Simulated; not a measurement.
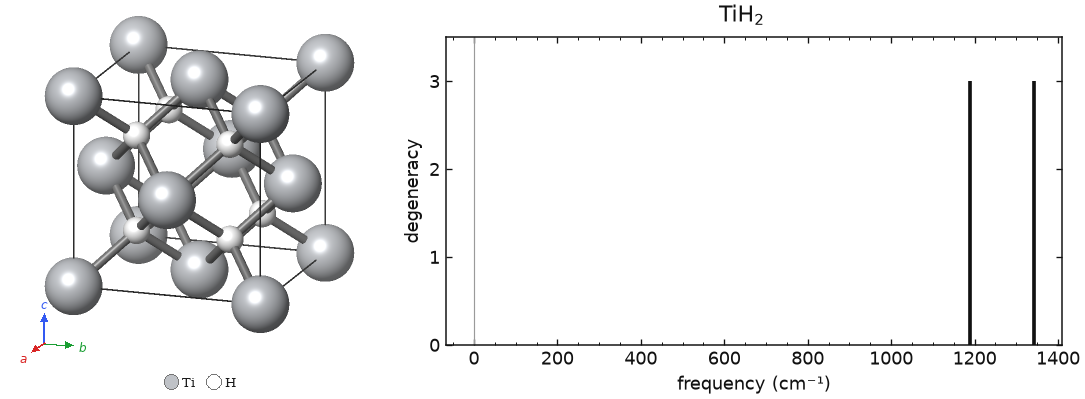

The plot gives the computed zone-centre optical phonon frequencies (the three acoustic modes are left out) for TiH₂, space group Fm-3m (No. 225). The conventional cell is drawn beside the plot.

Starting cell:
```yaml
crystal:
  lattice:
    - [-1.53838, 1.53838, 2.17471]
    - [1.53838, -1.53838, 2.17471]
    - [1.53838, 1.53838, -2.17471]
  atoms:
    - { symbol: Ti, position: [0.00000, 0.00000, 0.00000] }
    - { symbol: H, position: [0.75000, 0.25000, 0.50000] }
    - { symbol: H, position: [0.25000, 0.75000, 0.50000] }
```

Method: harmonic phonon frequencies at the zone centre with atoms at rest in the given cell, without the long-range term of polar modes, the three translations left out, imaginary frequencies are negative; plane waves with PAW datasets, Γ-centred k mesh. Level: PBEsol, no spin polarisation.

- wave cutoff: 420 eV
- k mesh: 18×18×18
- occupations: Fermi–Dirac
- smearing width: 0.15 eV
- volume relative to the relaxed cell: 0.98
- phonon method: linear response

This calculation gives: highest mode 1342.8 cm⁻¹ and lowest optical mode 1188.7 cm⁻¹.

Now the cell is compressed by 3.8 % in volume, to 6.60 Å³/atom. The second calculation uses k mesh 20×20×20. What happens?

The highest mode rises from 1342.8 to 1396.1 cm⁻¹ (+4.0 %) and the lowest optical mode rises from 1188.7 to 1250.3 cm⁻¹ (+5.2 %). The shift of the highest mode amounts to a Grüneisen parameter of 1.00.

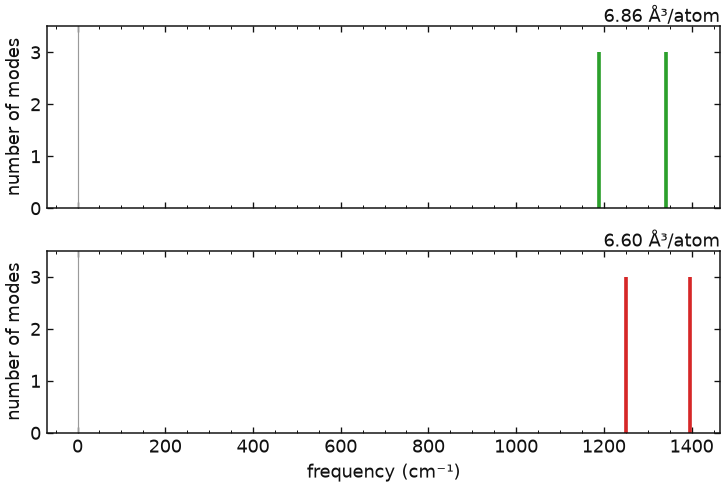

The two results together.

For both, limits of the calculation: metal sensitive to the k mesh.

Cost: of two timed runs behind this (PBEsol phonon), the shorter needed 76 s of wall time and the longer 1.7 min, on one thread of Arm Neoverse V2. Launch command: `dft run input.yaml --threads 1 --pin off --max-ram 3072MiB --backend cpu --events-out ev --progress --plain --runs-dir out`. The hosts were shared with other jobs. The program was a development build.
